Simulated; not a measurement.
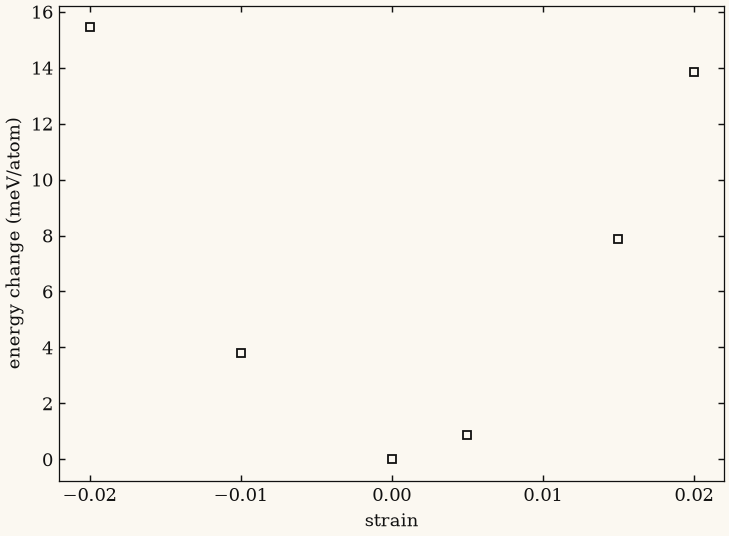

The picture above shows the energy change against strain for Hf₃Ge, space group I4/mmm (No. 139).

Starting cell:
```
CELL_PARAMETERS angstrom
-2.06492 2.06492 4.57653
2.06492 -2.06492 4.57653
2.06492 2.06492 -4.57653
ATOMIC_POSITIONS crystal
Hf 0.75000 0.25000 0.50000
Hf 0.25000 0.75000 0.50000
Hf 0.50000 0.50000 0.00000
Ge 0.00000 0.00000 0.00000
```

How it was computed, with an electronic-structure code: homogeneous strain of a crystal along one Voigt pattern with engineering shear, fractional coordinates fixed, by plane-wave density functional theory with PAW datasets, free energies less that of the undisturbed cell, pressure positive in compression; scalar-relativistic. Level: PBEsol, no spin polarisation.

wave cutoff 420 eV; k mesh 16×16×16; occupations Gaussian; smearing width 0.15 eV; k shift (0, 0, 0) (mesh steps); start relaxed; strain pattern (1, 1, 0, 0, 0, 0) (xx yy zz yz xz xy with engineering shear).

From this curve and the settings, what does the calculation give for the tensile stress summed over the strain pattern and pressure at the same points?

The tensile stress summed over the strain pattern rises from −13.2 GPa at strain −0.020 to 10.9 GPa at 0.020, and changes sign near 0.000. The pressure falls from 5.427 GPa at strain −0.020 to −4.509 GPa at 0.020, and changes sign near 0.000.

| strain | tensile stress summed over the strain pattern (GPa) | pressure (GPa) |
| --- | --- | --- |
| −0.020 | −13.2 | 5.427 |
| −0.010 | −6.3 | 2.600 |
| 0.000 | 0.0 | 0.013 |
| 0.005 | 2.9 | −1.195 |
| 0.015 | 8.4 | −3.454 |
| 0.020 | 10.9 | −4.509 |

Timing: 6 of the runs behind this (PBEsol single point; inputs of 4 atoms) took 93 s to 2.1 min of wall time each (median 98 s), on one thread of Arm Neoverse V1. Launch command: `dft run input.yaml --threads 1 --pin off --max-ram 2560MiB --backend cpu --events-out ev --progress --plain --runs-dir out`. The hosts were shared with other jobs. The program was a development build.
